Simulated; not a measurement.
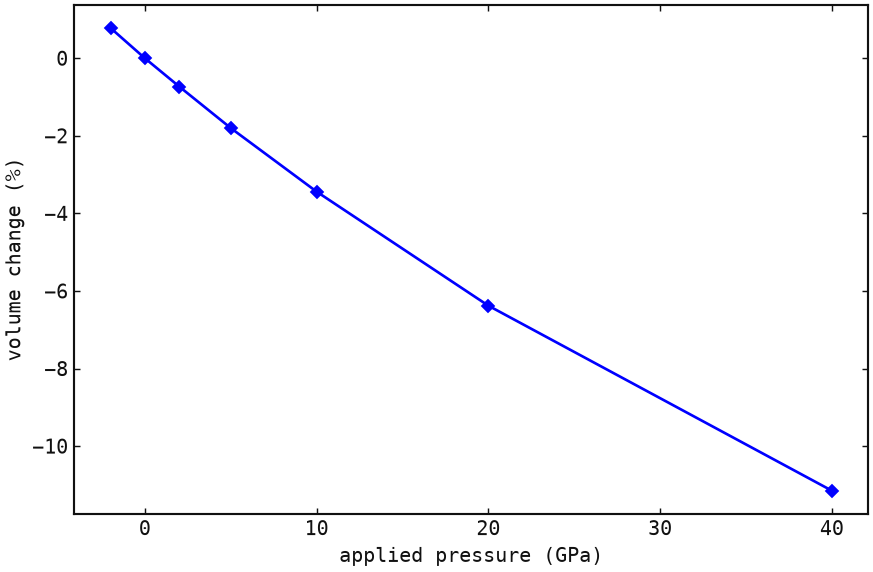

The picture above shows the volume change against applied pressure.

How it was computed, with an electronic-structure code: volume, enthalpy and cell of a crystal along a series of hydrostatic pressures at zero temperature, keeping its symmetry; changes are against the given cell; the k mesh follows the cell and the gap; plane waves with PAW datasets, Γ-centred k mesh; energies extrapolated to zero smearing. Level: PBEsol, no spin polarisation.

For which of these solids was it computed?
A. FeSi₂, P4/mmm (No. 123), 12.2 Å³/atom
B. Cu₂Se, F-43m (No. 216), 15.4 Å³/atom
C. MnV, Pm-3m (No. 221), 11.4 Å³/atom

Answer. C, MnV: volume change from −11.15 % to 0.78 %. The others give: FeSi₂, volume change from −23.06 % to 0.51 %; Cu₂Se, volume change from −19.87 % to 1.97 %.

For FeSi₂, limits of the calculation: far from the equilibrium volume; no spin polarisation, a magnetic state may lie lower.

For MnV, limits of the calculation: no spin polarisation, a magnetic state may lie lower.

Timing: 22 timed runs behind this (inputs of 2 to 3 atoms) needed 3.1 to 88 s of wall time each (median 34 s), on 1 to 4 threads of Arm Neoverse V1 or Intel Xeon at 2.5 GHz (Skylake/Cascade Lake), where recorded. Some hosts were shared, and the program was a development build.
